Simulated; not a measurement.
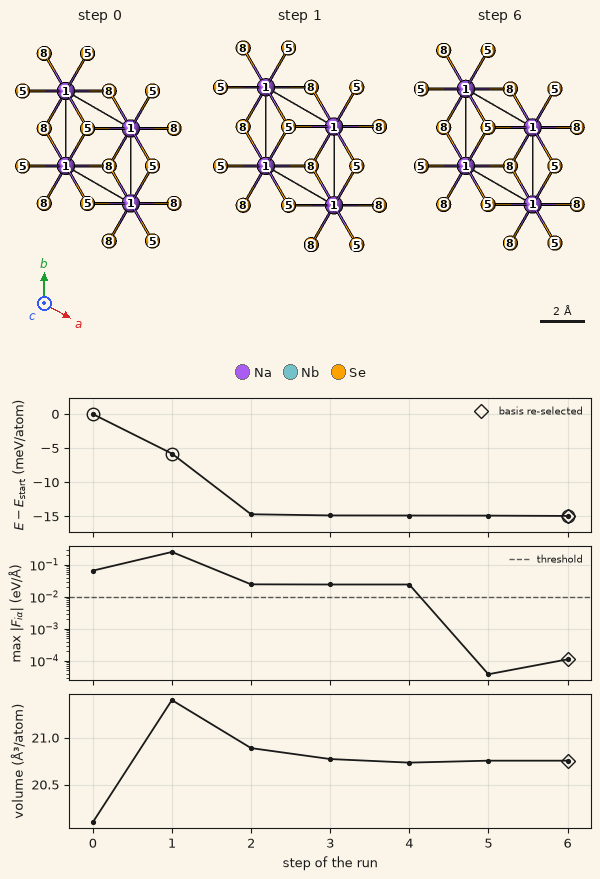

Frames of a relaxation of solid NaNbSe₂ (built on the database type), marked on the history of the run. Style: ball-and-stick. Shown: the cell of the calculation, along the c axis.

Case: structure reported for this formula (P6_3/mmc, No. 194).

The calculation used an electronic-structure code, DFT PBE, scalar-relativistic, plane waves, PAW. Settings: plane-wave cutoff 420 eV; k-point mesh 12 × 12 × 4; occupations gaussian; smearing width 0.02 eV; no spin polarisation; cell and atoms relaxed; force threshold 0.01 eV/Å; at most 80 steps.

Describe the path.

The largest moves relative to the cell, 0.008 Å, are those of Se atoms. Nb and Na stay in place. The volume changes by +3.3 %, with a = b 3.476 → 3.573 Å (+2.8 %), c 15.366 → 15.017 Å (−2.3 %). Near-neighbour distances that change, for instance: Nb–Se 2.614 → 2.638 Å. Among the angles between lasting bonds that change: Na–Se–Nb 87.0° → 84.2°, Se–Nb–Se 79.7° → 77.1°, Se–Na–Se 72.1° → 74.5°. The space group stays P6_3/mmc (No. 194). After 5 accepted moves (6 points after the start) the energy has fallen by 14.9 meV per atom. Largest force component: 0.066 eV/Å at the start, 0.00011 eV/Å at the end. Pressure: 2.63 GPa at the start and 0.00 GPa at the end. At 1 point the geometry stayed and the basis and grid were re-selected for the new cell (energy shift of less than 0.05 meV per atom at most each time). The run took 3.7 min on 1 thread of Arm Neoverse V2, with other jobs on the host, peak memory 0.71 GiB. From step 0 to 1: volume +6.5 %, energy −5.8 meV per atom. From step 1 to 6: Se atoms move most (0.02 Å), volume −3.0 %, energy −9.1 meV per atom.
